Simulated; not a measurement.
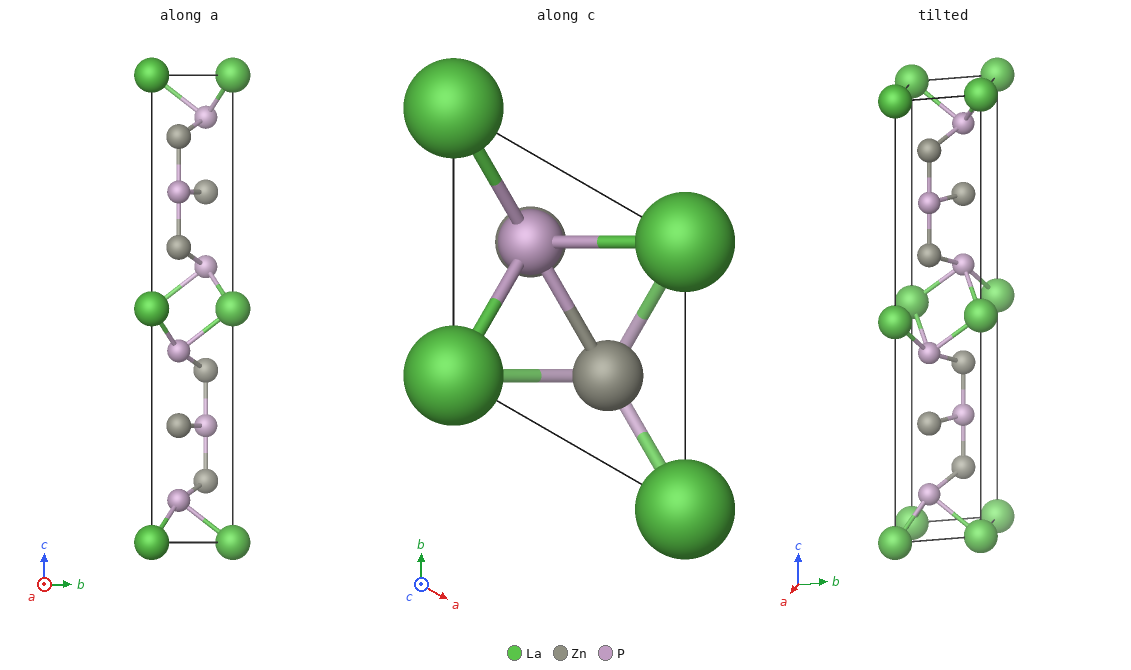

An orthographic ball-and-stick view of the structure, along the a axis, along the c axis and slightly off an axis. The conventional unit cell is outlined; an atom on or near a face, edge or corner is repeated at each equivalent position.

Cell constants: a = 4.048 Å, b = 4.048 Å, c = 20.193 Å, α = 90.00°, β = 90.00°, γ = 120.00°.

A stick is drawn for La–P up to 3.73 Å, P–Zn up to 2.98 Å (cut-off distances).

Find the formula by counting the atoms in the cell.

Answer. LaZn$_{3}$P$_{3}$. The cell holds 2 La, 6 Zn, 6 P, counting shared atoms by their share.

Determine the space group.

Answer. P6_3/mmc (No. 194), with La on 2a, Zn on 2d, Zn on 4f, P on 4f and P on 2c.

Does the bonding give isolated units, chains, sheets or a framework?

Answer. The bonds build a three-dimensional framework.

Provenance: a structure listed in the Materials Project. Earlier steps of the study may have refined or changed the cell and positions. It went into a calculation with the program.

The run behind this (14 atoms in its input) took 5 min on one NVIDIA H100 GPU, with 2 threads of AMD EPYC 7R13 (Zen 3). The host was shared, so the time is rough. The program was a development build.
